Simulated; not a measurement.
**ZnSe: density, localisation and related maps**

Input file:

```
crystal:
  lattice:
    - [2.8338, -2.8338, 0.0]
    - [2.8338, 0.0, -2.8338]
    - [6.51774, 4.81746, 5.6676]
  atoms:
    - { symbol: Zn, position: [0.6291566667, 0.6666666667, 0.1250333333] }
    - { symbol: Zn, position: [-0.23751, 0.0, 0.7917] }
    - { symbol: Zn, position: [0.1958233333, 0.3333333333, 0.4583666667] }
    - { symbol: Se, position: [0.4041566667, 0.6666666667, 0.8750333333] }
    - { symbol: Se, position: [0.83749, 1.0, 0.5417] }
    - { symbol: Se, position: [0.2708233333, 0.3333333333, 0.2083666667] }
basis:
  ecutwfc: 500
kpoints:
  mp_grid: { grid: [8, 8, 3] }
hamiltonian:
  xc: r2scan
scf:
  occupations: { method: gaussian, width: 0.05 }
output:
  forces: true
  stress: true
  eigenvalues: true
  write_density: true
  write_potential: true
  elf: true
  volumetric_format: npy
```

Run with:

```sh
dft run input.yaml --threads 2 --pin off --max-ram 5120MiB --backend cpu --events-out ev --progress --plain --runs-dir out
```

Below, planes, directions and counts refer to the conventional cell (a = 4.01 Å, b = 4.01 Å, c = 9.89 Å, α = 86.52°, β = 83.02°, γ = 60.00°).

Space group P1; not relaxed (largest force 0.8 eV/Å).

The calculation used DFT r2SCAN, scalar-relativistic, plane waves, PAW.

In a PAW calculation such maps are meaningful between the atoms, not at the nuclei.

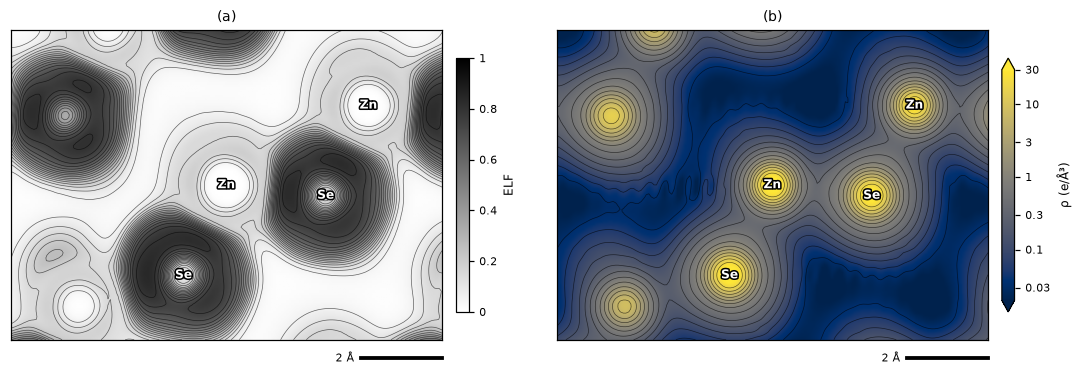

Figure 1. (a) electron localisation function; (b) valence electron density on the (11̄0) plane of the conventional cell.

What does the map show?

Atoms in the plane: Zn and Se. Atoms just off the plane (Zn, 0.4 Å away and Se, 0.4 Å away) can leave unmarked features too. Zn–Se (2.45 Å): ρ is about 0.46 e/Å³ halfway; the ELF is about 0.60 at the midpoint. Between the atoms the lowest density in this plane is 0.01 e/Å³.

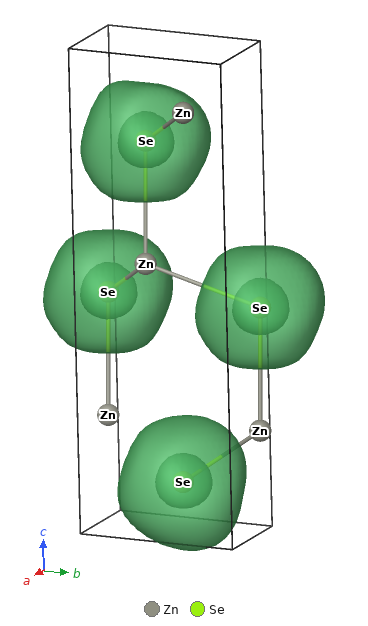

Figure 2. Isosurface of the electron localisation function at 0.65 (green), seen slightly off an axis. Only the valence region is drawn (cores and ρ < 0.01 e/Å³ removed). Sticks mark near contacts.

Describe the localisation domains.

At this value the surface marks out three regions wrapped around Se (the valence shell of each), counted in one cell of 6 atoms. Any copies at cell faces, edges or corners count once. Profiles from the grid: Zn–Se (2.73 Å): the ELF is about 0.55 at the midpoint.

Does the calculation make it a metal, or give it a gap?

It is gapped, with a Kohn–Sham gap of 1.4 eV at the computed k-points, an upper bound to the gap of this method.

Run time: the r2SCAN single point behind this (6 atoms in its input) needed 1.7 min on 2 threads of Intel Xeon Platinum 8259CL (Skylake/Cascade Lake), with a peak memory of 1.1 GiB. The host was shared, so the time is rough. The program was a development build.
